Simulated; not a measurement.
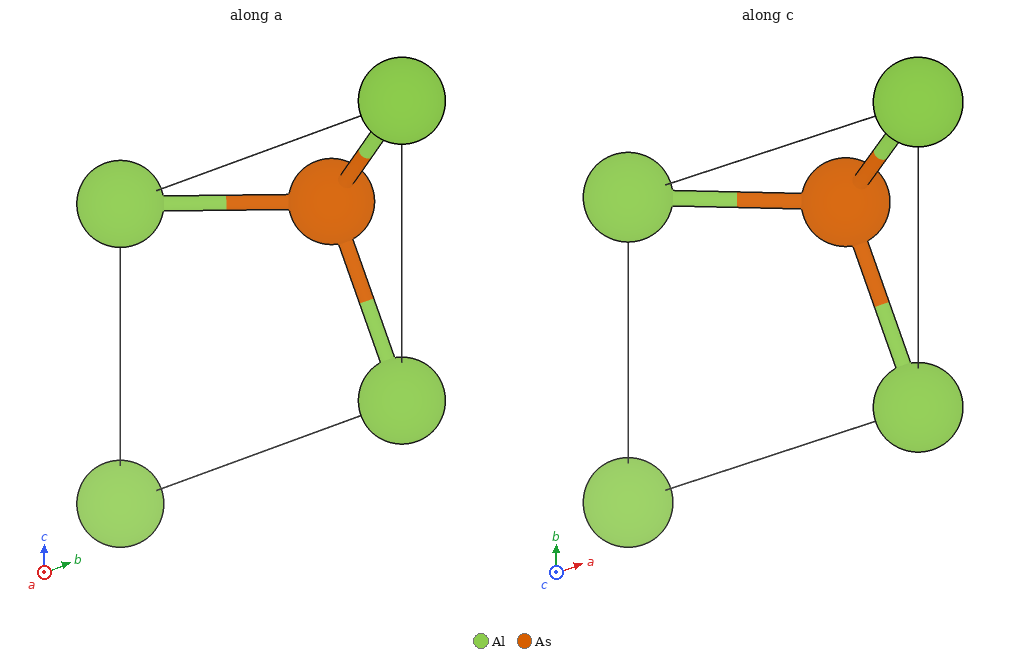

Drawn in the ball-and-stick manner and seen along the a axis and along the c axis. The lines enclose the simulation cell; boundary atoms appear with their images.

Input for the calculation:
```yaml
crystal:
  lattice:
    - [0.0, 2.97192, 2.90116]
    - [2.97192, 0.0, 2.90116]
    - [2.97192, 2.97192, 0.0]
  atoms:
    - { symbol: Al, position: [0.0, 0.0, 0.0] }
    - { symbol: As, position: [0.75, 0.75, 0.75] }
basis:
  ecutwfc: 420
kpoints:
  mp_grid: { grid: [8, 8, 8] }
hamiltonian:
  xc: pbe
scf:
  occupations: { method: gaussian, width: 0.05 }
output:
  forces: true
  stress: true
  eigenvalues: true
```

Computational set-up: unnamed code, DFT PBE, scalar-relativistic, plane waves, PAW, a basis cut at 420 eV, the zone sampled with 8×8×8 points, Gaussian smearing of 0.05 eV, no spin polarisation.

What does the calculation say: metal or gapped?

Answer. A semiconductor at this level, with a gap of 1.05 eV on the k-mesh (the true edges may lie between mesh points, so the gap can be somewhat smaller).

What is the computed pressure?

Answer. The computed pressure is -4.8 GPa (stretched: it would shrink).

It goes back to a structure as deposited in the Crystallography Open Database. The cell was then strained or its atoms displaced on purpose. It was the input of a calculation with the program.

At this level of theory the cell isn't at rest (stretched, at -5 GPa), so its distances can differ from those at equilibrium, the more so the softer the solid.

Timing: the PBE single point behind this (2 atoms in its input) needed 2.5 s on one thread (processor not recorded). The program was a development build.
